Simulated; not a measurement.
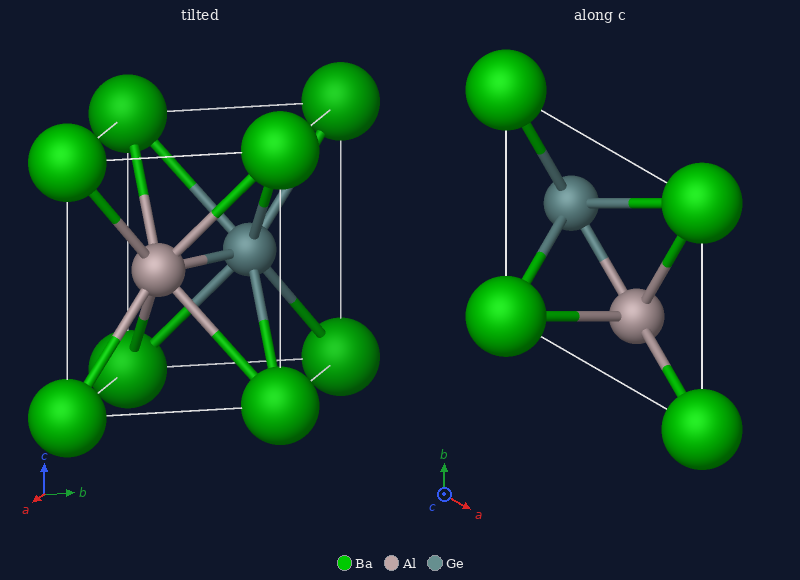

This ball-and-stick model is shown slightly off an axis and along the c axis. The outline marks the conventional unit cell. Cell: a = 4.35 Å, b = 4.35 Å, c = 5.21 Å, α = 90.00°, β = 90.00°, γ = 120.00°.

Starting structure: a structure listed in the Materials Project. Earlier steps of the study may have refined or changed the cell and positions. It was run through an electronic-structure code as a DFT input.

### Describe the crystal.

The material is BaAlGe. The atoms follow space group P-6m2 (No. 187); the Bravais lattice is primitive hexagonal. Cell content: 1 Ba, 1 Al, 1 Ge, that is 1 formula unit. Each Ba atom is coordinated by six Al and six Ge (about 3.6 Å to Al, 3.6 Å to Ge). The Al atoms are each bonded to six Ba and three Ge (about 3.6 Å to Ba, 2.5 Å to Ge). Each Ge has six Ba and three Al (about 3.6 Å to Ba, 2.5 Å to Al). With all bonds counted the structure is a three-dimensional framework. Leaving out the bonds to Ba, what remains is AlGe layers parallel to (001).

Results below were computed with DFT r2SCAN, scalar-relativistic, plane waves, PAW; the settings were a cutoff energy of 500 eV, the zone sampled with 12×12×8 points, Gaussian smearing of 0.1 eV, no spin polarisation.

### Predict the gap.

No gap: in this calculation bands cross the Fermi level.

### What are the atomic charges by Bader's partition?

Ba +1.16 e; Al +1.02 e; Ge -2.19 e.

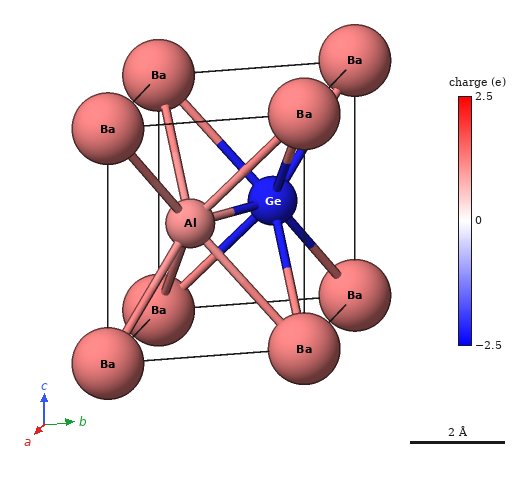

The atoms coloured by those charges. The run's cell of 3 atoms is drawn.

### Is this an equilibrium geometry for the method given?

Yes. All forces vanish to within 0.01 eV/Å. The pressure is 0.0 GPa, close to zero.

Time and hardware: the r2SCAN single point behind this (3 atoms in its input) needed 64 s (wall time) on one thread of AMD EPYC 9R45 (Zen 5). Launch command: `dft run input.yaml --threads 1 --pin off --max-ram 2560MiB --backend cpu --events-out ev --progress --plain --runs-dir out`. The host was shared with other jobs. The program was a development build.
